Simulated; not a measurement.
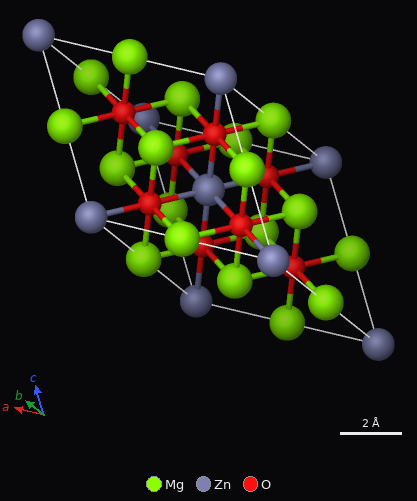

Starting frame of a dynamics run of a 16-atom cell of Mg3ZnO4 (set up in Pm-3m). The picture is a ball-and-stick view of the reduced simulation cell, seen from a free direction. Bonds to atoms that aren't drawn are left out. Lengths and directions refer to the drawn axes.

All numbers below come from an electronic-structure code, DFT PBEsol, scalar-relativistic, plane waves, PAW.

Input file:
```yaml
crystal:
  lattice:
    - [-4.4182391539, 4.4182391539, 0.0]
    - [0.0, 4.4182391539, -4.4182391539]
    - [-4.4182391539, 0.0, -4.4182391539]
  atoms:
    - { symbol: Mg, position: [0.0, 0.5, 0.0] }
    - { symbol: Mg, position: [0.5, 0.0, 0.5] }
    - { symbol: Mg, position: [0.5, 0.5, 0.0] }
    - { symbol: Mg, position: [0.0, 0.0, 0.5] }
    - { symbol: Mg, position: [0.5, 0.0, 0.0] }
    - { symbol: Mg, position: [0.0, 0.5, 0.5] }
    - { symbol: Zn, position: [0.5, 0.5, 0.5] }
    - { symbol: Zn, position: [0.0, 0.0, 0.0] }
    - { symbol: O, position: [0.25, 0.75, 0.25] }
    - { symbol: O, position: [0.75, 0.25, 0.75] }
    - { symbol: O, position: [0.75, 0.75, 0.75] }
    - { symbol: O, position: [0.25, 0.25, 0.25] }
    - { symbol: O, position: [0.75, 0.25, 0.25] }
    - { symbol: O, position: [0.25, 0.75, 0.75] }
    - { symbol: O, position: [0.75, 0.75, 0.25] }
    - { symbol: O, position: [0.25, 0.25, 0.75] }
basis:
  ecutwfc: 420
kpoints:
  mp_grid: { grid: [2, 2, 2], shift: [0.5, 0.5, 0.5] }
hamiltonian:
  xc: pbesol
scf:
  occupations: { method: fermi_dirac, width: 0.2241 }
  lower_state_search: "off"
  convergence: { dr2_threshold: 1.0e-07 }
output:
  forces: true
  stress: true
md:
  timestep: 2.0
  n_steps: 109
  ensemble: nve
  temperature: 2600.0
  initial_velocities: maxwell_boltzmann
  seed: 51702
```

Launched with:
```bash
dft run input.yaml --threads 4 --pin off --max-ram 5120MiB --backend cpu --events-out ev --progress --plain --runs-dir out
```

> What does the trajectory do?

The mean temperature in the second half is 1377 K (standard deviation 166 K). The first frame carries almost no forces, so kinetic energy first flows into potential energy: the temperature drops from 2600 to 745 K within 20 fs, and without a thermostat its mean stays below the start. The potential energy in the second half lies on average 149 meV per atom above the first frame. The mean pressure there is −5.0 GPa. Root-mean-square distances from the starting positions over the second half, with the common drift of all atoms taken out: Mg 0.27 Å, O 0.27 Å, Zn 0.20 Å. That is small against the typical shortest distance between atoms in the first frame, about 2.2 Å: the atoms vibrate about their sites and the arrangement holds. The total energy stays between 0 and 1.1 meV per atom of its start. A straight-line fit has a slope that amounts to +0.024 meV per atom over 218 fs (under 0.1 % of the mean kinetic energy), and the ripple about it is 0.5 % of the kinetic energy's fluctuation. With a drift under 2 % and a ripple under 7 %, the integration is accurate.

Along the run (each row but the first and the last is the mean over the interval that it begins):

| time (fs) | potential energy (meV/atom) | T (K) | p (GPa) |
| --- | --- | --- | --- |
| 0.0 | 0.0 | 2600 | -13.1 |
| 26.0 | 170.2 | 1198 | -5.8 |
| 52.0 | 170.4 | 1198 | -4.7 |
| 78.0 | 147.0 | 1391 | -5.7 |
| 104.0 | 135.3 | 1487 | -6.6 |
| 130.0 | 137.9 | 1466 | -5.6 |
| 156.0 | 159.8 | 1285 | -3.3 |
| 182.0 | 165.8 | 1237 | -4.7 |
| 208.0 | 151.4 | 1354 | -5.3 |

The paths of the atoms, magnified 2 times:

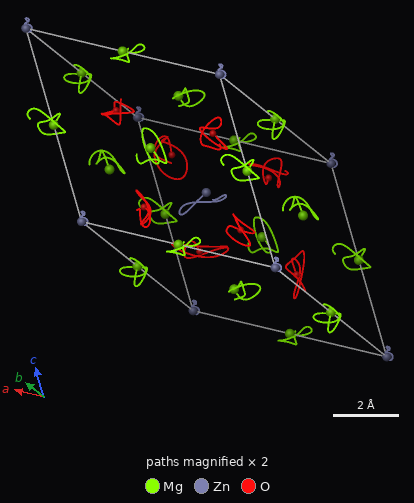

The run took of the order of 5 core-minutes on a shared host.
